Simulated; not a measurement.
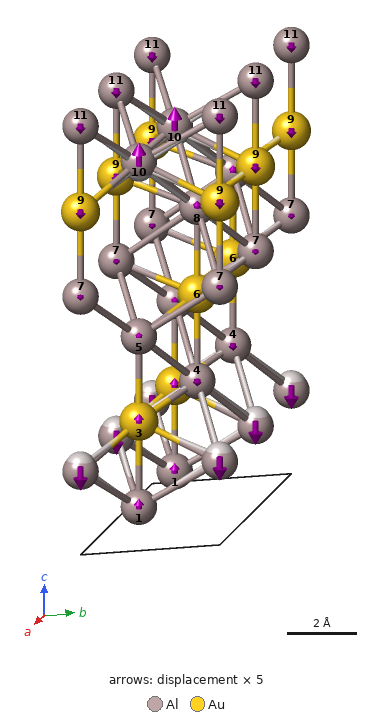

A (1 1 1) slab of Al₂Au as cut from the relaxed bulk, drawn pale, and a changed version of it, drawn solid. The purple arrows show how the atoms are displaced, magnified 5 times. A ball-and-stick model of the 2 × 1 repeat of the cell, outlined in the plane, without the vacuum, seen slightly off an axis.

The calculation used DFT PBEsol, scalar-relativistic, plane waves, PAW. Settings: plane-wave cutoff 420 eV; occupations gaussian; smearing width 0.1 eV; no spin polarisation. The k-mesh is chosen for each cell (9×9×10, 9×9×1).

> What was done to the structure, and with what result?

The atoms of the slab are relaxed at the bulk's in-plane cell. The slab isn't stoichiometric; relaxing it gains 0.052 J/m². The top spacing, between the Al and Al planes, goes from 1.73 to 1.53 Å (−11.8 %), the bottom one (Al to Al) from 1.73 to 1.53 Å (−11.8 %). The work function of the top face goes from 4.56 to 4.50 eV. The cell doesn't change. The largest moves relative to the structure's centre, 0.14 Å, are those of Al atoms. Largest moves by element: Al 0.14 Å, Au 0.06 Å. Among the bonded contacts that change: Al–Al 3.001 → 2.888 to 3.061 Å, Al–Au 2.599 → 2.567 to 2.674 Å.

Wall-clock times, where recorded: PBEsol single point (2 runs, 3 to 11 atoms), 8.7 to 25 s each; PBEsol relaxation (11 atoms), 2.3 min. They ran on one thread (processor not recorded). Each time covers all that its run computed. The program was a development build.
